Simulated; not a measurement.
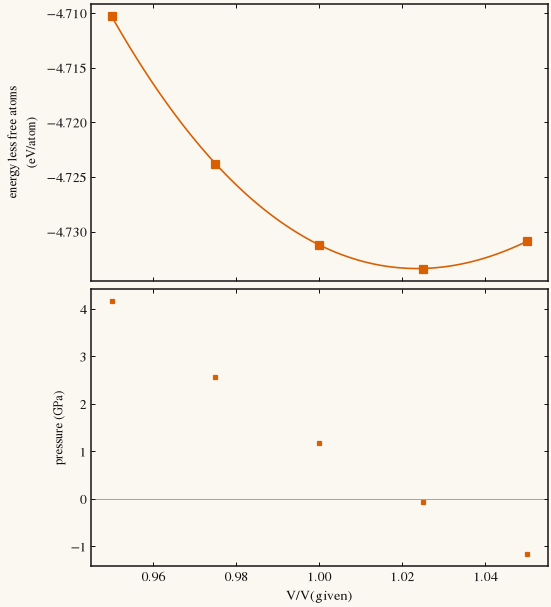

The figure shows the energy less free atoms and pressure against V/V(given) for CaSe, space group Fm-3m (No. 225).

Cell as given: a = 4.180 Å, b = 4.180 Å, c = 4.180 Å, α = 60.00°, β = 60.00°, γ = 60.00°; 2 atoms.

Computed with an electronic-structure code: periodic Kohn-Sham DFT of a crystal at fixed atoms, scaled to the stated factor times the given cell; pressure positive in compression, energy less spherical unpolarised free atoms. Level: PBE.

method all-electron LAPW; relativity scalar; k mesh 7×7×7; occupations Fermi–Dirac; smearing width 0.02 eV; basis error target 0.25 (meV/atom); nucleus Gaussian.

V(given) is 25.83 Å³/atom.

Tabulate the plotted points.

```csv
V/V(given),energy less free atoms (eV/atom),pressure (GPa)
0.950,-4.7103,4.158
0.975,-4.7238,2.569
1.000,-4.7312,1.168
1.025,-4.7334,-0.068
1.050,-4.7309,-1.159
```

Time and hardware: 5 timed runs behind this (inputs of 2 atoms) took 5 to 12 s of wall time each (median 5.4 s), on one thread of Arm Neoverse V1. The hosts were shared, and the program was a development build.
